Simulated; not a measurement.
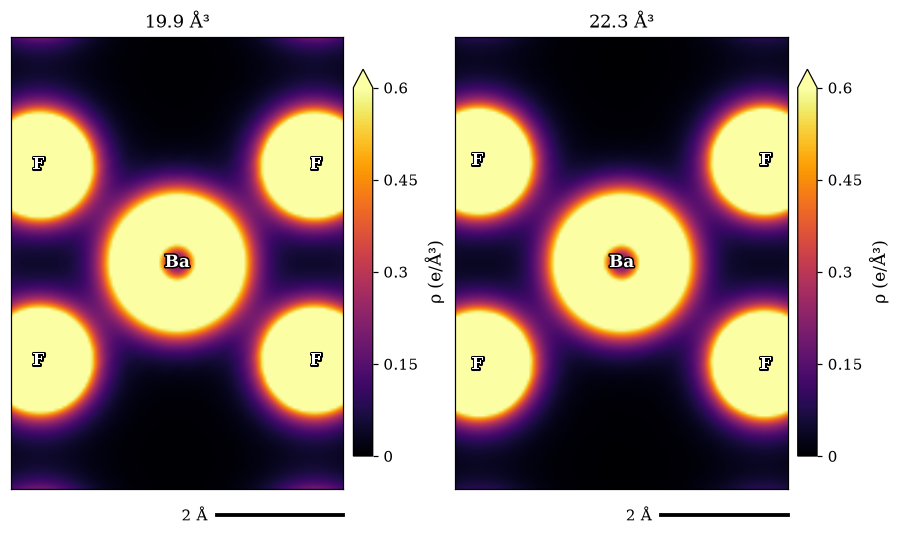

BaF2. The valence electron density of cells scaled evenly to different volumes (given per atom above each panel), on the (101̄) plane of each (indices in the axes of the cell below), at one length scale and on one colour scale.

Level of theory: DFT PBE, scalar-relativistic, plane waves, PAW.

Core electrons are frozen (PAW), and the valence fields are smoothed inside the atomic spheres.

The largest cell:

```
Ba F
1.0
     0.00000    3.22381    3.22381
     3.22381    0.00000    3.22381
     3.22381    3.22381    0.00000
Ba F
1 2
Direct
  0.00000 0.00000 0.00000
  0.25000 0.25000 0.25000
  0.75000 0.75000 0.75000
```

| volume (Å³/atom) | Ba–F contact in the plane (Å) | ρ at its midpoint (e/Å³) | pressure (GPa) | gap on the mesh (eV) | 
| --- | --- | --- | --- | --- |
| 19.86 | 2.685 | 0.237 | 1.3 | 6.85 | 
| 20.92 | 2.731 | ? | ? | ? | 
| 22.34 | 2.792 | 0.187 | −4.1 | 6.31 | 

Estimate the missing row, and compare with the calculation.

Answer. Over the known rows ln ρ falls by 2.21 per Å of Ba–F distance (the line through the two), which gives 0.214 e/Å³ at 2.731 Å; the calculation gives 0.214 e/Å³. For the pressure, a straight line in volume between the neighbouring rows gives −1.0 GPa; the calculation gives −1.5, lower because pressure rises ever faster on compression. For the gap on the mesh, a straight line in volume between the neighbouring rows gives 6.62 eV; the calculation gives 6.61.

Time and hardware: 3 timed runs behind this (PBE single point; inputs of 3 atoms) took 1.3 to 1.4 s of wall time each, on one thread of Intel Xeon Platinum 8488C (Sapphire Rapids), where recorded. Launch command: `dft run input.yaml --threads 1 --pin off --max-ram 2560MiB --backend cpu --events-out ev --progress --plain --runs-dir out`. Some hosts were shared, and the program was a development build.
